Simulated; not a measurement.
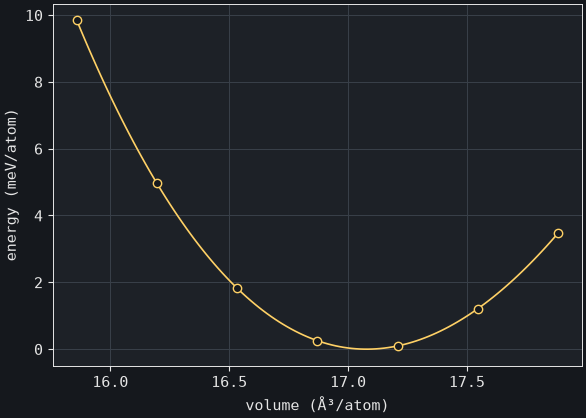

Plotted: energy against volume for LiCl, space group Fm-3m (No. 225).

The given structure:
```
CELL_PARAMETERS angstrom
0.00000 2.56477 2.56477
2.56477 0.00000 2.56477
2.56477 2.56477 0.00000
ATOMIC_POSITIONS crystal
Cl 0.50000 0.50000 0.50000
Li 0.00000 0.00000 0.00000
```

Method: plane-wave DFT, no spin polarisation; energies at scaled volumes of the given cell, shape and fractions fixed, counted from the fit's minimum, third-order Birch-Murnaghan fit. Level: PBE.

```csv
setting,value
k mesh,9×9×9
occupations,Fermi–Dirac
smearing width,0.05 eV
potentials,built-in PAW
wave cutoff,420 eV
density cutoff,1680 eV
```

This calculation gives: equilibrium volume 17.08 Å³/atom and bulk modulus 31.8 GPa.

Now Cl is replaced by Br on all its sites, which gives LiBr in the same structure. The second calculation uses k mesh 8×8×8. What happens?

The equilibrium volume rises from 17.08 to 20.92 Å³/atom (+22 %) and the bulk modulus falls from 31.8 to 25.7 GPa (−19 %).

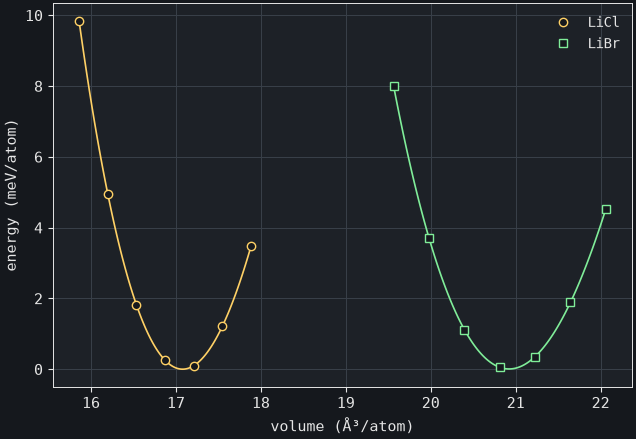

The two results together.

V0 and the bulk modulus come from third-order Birch–Murnaghan fits.

Timing: of two timed runs behind this (PBE equation of state; inputs of 2 atoms), the shorter took 6.5 s of wall time and the longer 13 s, on one thread of Intel Xeon at 2.3 GHz. The hosts were shared, so the times are rough. The program was a development build.
